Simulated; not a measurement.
# Cu3Ge (P-6m2): reference runs

Aim: a first look at Cu3Ge with PBEsol, on the cell as given and on a disturbed one.

All numbers are computed with an electronic-structure code; they aren't measurements. Logs are shortened: lines on timing, memory, paths and dates and some standing lists are left out, and cuts for length are marked.

## 1. Starting point

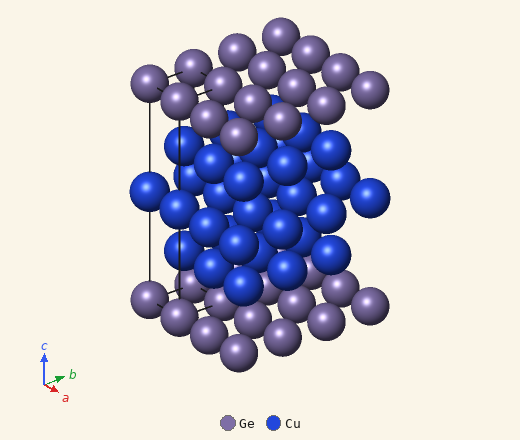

The structure, seen slightly off an axis (germanium purple, copper blue).

The cell comes from a database or a generator and needn't be the stable form of this composition.

## 2. Single point, PBEsol

The input, input.yaml:

```yaml
crystal:
  lattice:
    - [2.7283738311, 0.0, 0.0]
    - [-1.3641869156, 2.3628410488, 0.0]
    - [0.0, 0.0, 8.269485]
  atoms:
    - { symbol: Ge, position: [0.0, 0.0, 0.0] }
    - { symbol: Cu, position: [0.6666666667, 0.3333333333, 0.257692] }
    - { symbol: Cu, position: [0.6666666667, 0.3333333333, 0.742308] }
    - { symbol: Cu, position: [0.0, 0.0, 0.5] }
kpoints:
  mp_grid: { grid: [11, 11, 4] }
scf:
  occupations: { method: fermi_dirac, width: 0.05 }
hamiltonian:
  xc: pbesol
  pseudopotentials: { kind: all_electron, lapw: { basis_error: 0.001 } }
output:
  forces: true
  stress: true
  eigenvalues: true
  populations: true
```

Potentials or basis: all-electron LAPW, scalar-relativistic.

On the command line:

```sh
$ dft run input.yaml --threads 2 --pin off --max-ram 8192MiB --backend cpu --events-out ev --progress --plain --runs-dir out
```

The program printed:

```text
Warning: RAYON_NUM_THREADS=2 ignored (pool sized by the plan → 2); use --threads N
Ge: projections on atomic orbitals take those of the free atom 1s2 2s2 2p6 3s2 3p6 3d10 4s2 4p2, of charge +0.00 (hamiltonian.pseudopotentials.projection_atoms)
Cu: projections on atomic orbitals take those of the free atom 1s2 2s2 2p6 3s2 3p6 3d10 4s1, of charge +0.00 (hamiltonian.pseudopotentials.projection_atoms)
LAPW: plane waves up to 8.824 Å⁻¹, error target 1.0e-3 eV per atom; small_component_spin mean_spin; Cu in spheres of 1.274 Å, 19 of its electrons in bands, Dirac shells []; Ge in spheres of 1.274 Å, 22 of its electrons in bands, Dirac shells [] (how accurate: hamiltonian.pseudopotentials.lapw.basis_error, Limitations)
Engine: dft, aarch64-unknown-linux-gnu
Pseudopotentials: kind: all_electron
Pseudopotential: Ge, LAPW, valence charge 22, lapw/all_electron/scalar/gaussian/Ge, Koelling and Harmon's equation, gaussian nucleus
Pseudopotential: Cu, LAPW, valence charge 19, lapw/all_electron/scalar/gaussian/Cu, Koelling and Harmon's equation, gaussian nucleus
Functional definition: PBEsol
  exchange = pbesol_x
  correlation = pbesol_c
Crystal: 4 atoms, lattice volume = 53.311 Å³
Basis set: ecut = 296.6446348899397 eV, 623 PW (Γ), exchange–correlation at level 2
Bands: 48, of which v1, the nominal top of the filled ones, is band 40 counted from 1 (39 counted from 0)
Symmetry: 12 space group operations
Space group: P-6m2 (ITA 187), of the structure as read, at distance tolerance 3.8e-5 Å
k-points: 48 of 484 (time reversal used)
Non-local potential: Ge, projectors of the file, none
Non-local potential: Cu, projectors of the file, none
Initial density: superposition of atomic densities (chi_scale 0.1, normalization cell, long waves kept (reshape's long-wave potential 0.47 eV rms))
Initial wavefunctions: plane waves of lowest kinetic energy (no species holds an atomic orbital)
Functional: x = pbesol(κ = 0.804, μ = 0.12345679012345678), c = pbesol(β = 0.046)
iter 1 solved again at ethr=4.54e-3 eV; its pass at ethr=1.00e-1 eV (dr2=3.58e0 eV) is discarded
SCF iter   1: F=—  HF=-192071.244360 eV  |F-HF|=—  |Δ(HF+E_count)|=         —  Δρ=5.53e-2  dr2=3.59e0  ethr=4.54e-3  ⟨swp⟩=2.0  Hψ=14993  notcnv=0
preconditioner: auto → Kerker (q_TF=auto, 2.913 Å⁻¹)  [metal: Δε(μ)=0.019 eV  Ē_g=13.789 eV  σ=0.050 eV  W_gap=0.09  n_scr=24 (ndim 8)  ℏωp=34.9 eV  f_vac=0.000  D(μ)=2.13/eV (n_scr^D=12)]
SCF iter   2: F=—  HF=-192076.607233 eV  |F-HF|=—  |Δ(HF+E_count)|=    5.36e0  Δρ=3.70e-2  dr2=3.39e0  ethr=4.54e-3  ⟨swp⟩=3.0  Hψ=7490  notcnv=0
SCF iter   3: F=—  HF=-192068.951958 eV  |F-HF|=—  |Δ(HF+E_count)|=    7.66e0  Δρ=1.14e-2  dr2=4.07e-1  ethr=4.30e-3  ⟨swp⟩=2.0  Hψ=6736  notcnv=0
SCF iter   4: F=—  HF=-192068.094048 eV  |F-HF|=—  |Δ(HF+E_count)|=   8.58e-1  Δρ=1.21e-2  dr2=1.01e-1  ethr=5.15e-4  ⟨swp⟩=2.4  Hψ=7006  notcnv=0
SCF iter   5: F=—  HF=-192068.034841 eV  |F-HF|=—  |Δ(HF+E_count)|=         —  Δρ=8.40e-3  dr2=3.20e-2  ethr=1.28e-4  ⟨swp⟩=2.0  Hψ=6610  notcnv=0
the basis was enlarged: its passes take 178.0 KiB over the memory plan, 2 of 2 planned eigensolver slots
SCF iter   6: F=—  HF=-192067.994073 eV  |F-HF|=—  |Δ(HF+E_count)|=   4.08e-2  Δρ=2.49e-3  dr2=1.71e-2  ethr=4.05e-5  ⟨swp⟩=2.1  Hψ=6650  notcnv=0
SCF iter   7: F=—  HF=-192067.991236 eV  |F-HF|=—  |Δ(HF+E_count)|=   2.84e-3  Δρ=1.88e-3  dr2=5.96e-3  ethr=2.16e-5  ⟨swp⟩=2.0  Hψ=6535  notcnv=0
iter 8 solved again at ethr=6.32e-7 eV; its pass at ethr=7.54e-6 eV (dr2=4.99e-4 eV) is discarded
SCF iter   8: F=—  HF=-192067.990782 eV  |F-HF|=—  |Δ(HF+E_count)|=   4.54e-4  Δρ=3.79e-4  dr2=4.99e-4  ethr=6.32e-7  ⟨swp⟩=2.0  Hψ=11228  notcnv=0
SCF iter   9: F=—  HF=-192067.990693 eV  |F-HF|=—  |Δ(HF+E_count)|=   8.95e-5  Δρ=2.08e-4  dr2=1.17e-4  ethr=6.31e-7  ⟨swp⟩=2.0  Hψ=6536  notcnv=0
SCF iter  10: F=—  HF=-192067.990674 eV  |F-HF|=—  |Δ(HF+E_count)|=   1.89e-5  Δρ=1.26e-4  dr2=3.68e-5  ethr=1.49e-7  ⟨swp⟩=2.0  Hψ=6536  notcnv=0
SCF iter  11: F=—  HF=-192067.990659 eV  |F-HF|=—  |Δ(HF+E_count)|=   1.50e-5  Δρ=6.33e-5  dr2=1.34e-5  ethr=4.65e-8  ⟨swp⟩=2.0  Hψ=6536  notcnv=0
SCF iter  12: F=—  HF=-192067.990655 eV  |F-HF|=—  |Δ(HF+E_count)|=   3.28e-6  Δρ=1.86e-5  dr2=7.81e-7  ethr=1.70e-8  ⟨swp⟩=2.0  Hψ=6536  notcnv=0
SCF iter  13: F=—  HF=-192067.990655 eV  |F-HF|=—  |Δ(HF+E_count)|=   5.23e-8  Δρ=9.47e-6  dr2=1.92e-7  ethr=9.88e-10  ⟨swp⟩=2.0  Hψ=6536  notcnv=0
SCF iter  14: F=-192067.990655 eV  HF=-192067.990655 eV  |F-HF|=2.59e-8  |Δ(HF+E_count)|=   5.97e-8  Δρ=2.99e-6  dr2=1.28e-8  ethr=2.43e-10  ⟨swp⟩=2.0  Hψ=6536  notcnv=0
SCF 1 converged in 14 iterations: F = -192067.990655 eV  dr2 = 1.28e-8
SCF converged after 14 iterations
Free energy (F): -192067.990655 eV
Harris-Foulkes:  -192067.990655 eV  (|F-HF|=2.59e-8)
Internal energy: -192067.982186 eV  (E = F + TS)
E sigma→0 (E₀):  -192067.986420 eV
Entropy (-TS):   -0.008469 eV (-2.117 meV/atom)
Fermi energy:    15.456548 eV
--- Per-component energies (eV) ---
  E_band       = -2064.710078
  E_kinetic    = 195558.488929
  E_xc         = -7538.311033
  E_electrostatic = -380088.160082  (all electrons and nuclei)
  E_smearing   = -0.008469  (= −TS)
  E_closure    = 0.000000  (closes the sum)
  E_atoms      = -192050.598572  (free atoms, spherical and without spin; not in F)
  Σ components = -192067.990655   (vs F -192067.990655, Δ=0.00e0)
  Basis errors (estimates in eV, not in F): energy 2.4e-4 per atom: plane waves 2.2e-4 (1.1e-4 summed), levels above the bands 1.0e-81, relativity 3.0e-9, radial functions 2.4e-5, core shells 7.0e-11; eigenvalues (radial functions only) 1.3e-6; not estimated: angular momenta, meshes, grids; target (lapw.basis_error) 1.0e-3; muffin-tin radii Cu 1.274 Å, Ge 1.274 Å
--- Forces (eV/Å), atoms counted from 1 ---
  atom   1  Ge     0.00000000     0.00000000     0.00000000
  atom   2  Cu     0.00000000     0.00000000     0.03640034
  atom   3  Cu     0.00000000     0.00000000    -0.03640034
  atom   4  Cu    -0.00000000    -0.00000000     0.00000000
  max |Σ_I F_I| component: 1.39e-17 eV/Å
--- Stress (GPa, compression-positive) ---
       -5.150472       0.000000       0.000000
        0.000000      -5.150472       0.000000
        0.000000       0.000000      -6.363015
  P = ⅓ Tr σ = -5.5547 GPa (-55.547 kbar)
--- Band table (eV; the first three rows and the last of 48) ---
  k-point 0: bands = ["-147.9961", "-96.8001", "-96.8001", "-96.4656", "-95.3251", "-95.3251", "-95.2667", "-54.3909", "-54.3875", "-54.2840", "-54.2840", "-54.2838", "-54.2838", "-54.0103", "-53.9658", "-53.9658", "-9.3724", "-9.3724", "-9.3425", "-9.2075", "-9.2075", "2.1196", "7.6892", "7.7291", "10.9302", "11.8691", "12.5249", "12.5249", "12.5994", "12.5994", "12.7542", "12.7542", "12.8745", "13.0117", "13.0117", "13.4065", "13.4065", "13.7240", "13.7833", "13.7833", "16.9541", "26.0556", "26.2957", "26.2957", "26.6592", "31.0105", "31.0105", "32.1095"]
  k-point 1: bands = ["-147.9961", "-96.8001", "-96.8001", "-96.4656", "-95.3251", "-95.3251", "-95.2667", "-54.3909", "-54.3875", "-54.2840", "-54.2840", "-54.2838", "-54.2838", "-54.0103", "-53.9658", "-53.9658", "-9.3724", "-9.3724", "-9.3425", "-9.2075", "-9.2075", "2.1254", "7.0456", "8.7043", "10.7035", "11.7899", "12.5222", "12.5222", "12.6047", "12.6047", "12.7553", "12.7553", "12.8737", "13.0040", "13.0040", "13.2020", "13.4114", "13.4114", "13.7824", "13.7824", "18.0473", "23.4260", "26.2964", "26.2964", "29.4907", "31.0273", "31.0273", "32.1038"]
  k-point 2: bands = ["-147.9961", "-96.8001", "-96.8001", "-96.4656", "-95.3251", "-95.3251", "-95.2667", "-54.3909", "-54.3875", "-54.2840", "-54.2840", "-54.2838", "-54.2838", "-54.0103", "-53.9658", "-53.9658", "-9.3724", "-9.3724", "-9.3425", "-9.2075", "-9.2075", "2.1313", "6.8122", "9.7576", "9.9458", "11.7021", "12.5198", "12.5198", "12.6098", "12.6098", "12.7563", "12.7563", "12.8457", "12.8995", "12.9963", "12.9963", "13.4163", "13.4163", "13.7815", "13.7815", "19.5691", "21.4803", "26.2971", "26.2971", "31.0449", "31.0449", "31.9106", "32.1611"]
  k-point 47: bands = ["-147.9957", "-96.7961", "-96.7961", "-96.4618", "-95.3289", "-95.3280", "-95.2662", "-54.3840", "-54.3827", "-54.3149", "-54.3140", "-54.3072", "-54.3069", "-54.0073", "-53.9949", "-53.9879", "-9.3298", "-9.2967", "-9.2737", "-9.2646", "-9.2014", "9.2014", "10.5170", "11.5139", "11.5457", "11.6949", "11.8613", "11.8694", "12.0564", "12.3543", "12.3625", "12.5609", "13.2151", "13.3193", "13.4845", "13.6345", "13.8364", "13.9773", "14.7394", "16.4308", "17.2624", "18.9553", "19.4522", "19.7756", "20.6443", "20.9505", "22.6266", "22.8809"]
--- Löwdin populations: 4 sites ---
  site symbol       q [e]
     0     Ge     32.4459
     1     Cu     28.6525
     2     Cu     28.6525
     3     Cu     28.8164
  spilling = 0.003635 (of n_electrons = 119.000000)
```

Run time: 43 s. Hardware: 2 threads of Arm Neoverse V2, shared host; peak memory 0.53 GiB.

Results:

* Free energy: -192067.9907 eV
* Pressure: -5.6 GPa
* Largest force: 0.036 eV/Å
* Band gap on the k mesh: none (metal or under the smearing width)

Forces in eV/Å, atoms in the order of the input:
```
Ge   0.000  0.000  0.000
Cu   0.000  0.000  0.036
Cu   0.000  0.000 -0.036
Cu   0.000  0.000  0.000
```

## 3. Single point, PBEsol (atoms moved at random, drawn with an rms of 0.05 Å)

The input, input.yaml:

```yaml
crystal:
  lattice:
    - [2.7283738311, 0.0, 0.0]
    - [-1.3641869156, 2.3628410488, 0.0]
    - [0.0, 0.0, 8.269485]
  atoms:
    - { symbol: Ge, position: [-0.000268, -0.000662, 0.00477] }
    - { symbol: Cu, position: [0.672921, 0.333166, 0.259225] }
    - { symbol: Cu, position: [0.651429, 0.311946, 0.73622] }
    - { symbol: Cu, position: [-0.00773, 0.004992, 0.504419] }
kpoints:
  mp_grid: { grid: [11, 11, 4] }
scf:
  occupations: { method: fermi_dirac, width: 0.05 }
hamiltonian:
  xc: pbesol
  pseudopotentials: { kind: all_electron, lapw: { basis_error: 0.001 } }
output:
  forces: true
  stress: true
  eigenvalues: true
  populations: true
```

Potentials or basis: all-electron LAPW, scalar-relativistic.

On the command line:

```sh
$ dft run input.yaml --threads 2 --pin off --max-ram 8192MiB --backend cpu --events-out ev --progress --plain --runs-dir out
```

It took 4.4 min on 2 threads of Arm Neoverse V2, shared host; peak memory 1.5 GiB.

Results (log left out):

```
Free energy            : -192067.9667 eV
Pressure               : -5.0 GPa
Largest force          : 0.460 eV/Å
Band gap on the k mesh : none (metal or under the smearing width)
```

Forces in eV/Å, atoms in the order of the input:
```
Ge   0.003 -0.012 -0.232
Cu  -0.040  0.018  0.167
Cu  -0.022  0.074  0.454
Cu   0.059 -0.081 -0.389
```

Stress tensor (GPa, compression positive):
```
-4.64 -0.21  0.09
-0.21 -5.24  0.36
 0.09  0.36 -5.17
```

Levels at points of the mesh, in eV from the Fermi level:
| k point | band 36 | band 37 | band 38 | band 39 | band 40 | band 41 | band 42 | band 43 | band 44 | band 45 |
| --- | --- | --- | --- | --- | --- | --- | --- | --- | --- | --- |
| (0.00, 0.00, 0.00) | -2.05 | -2.01 | -1.70 | -1.68 | -1.64 | 1.41 | 10.41 | 10.88 | 10.89 | 11.38 |
| (0.00, 0.00, -0.50) | -2.43 | -2.04 | -2.00 | -1.69 | -1.64 | 3.99 | 6.07 | 10.88 | 10.89 | 15.64 |
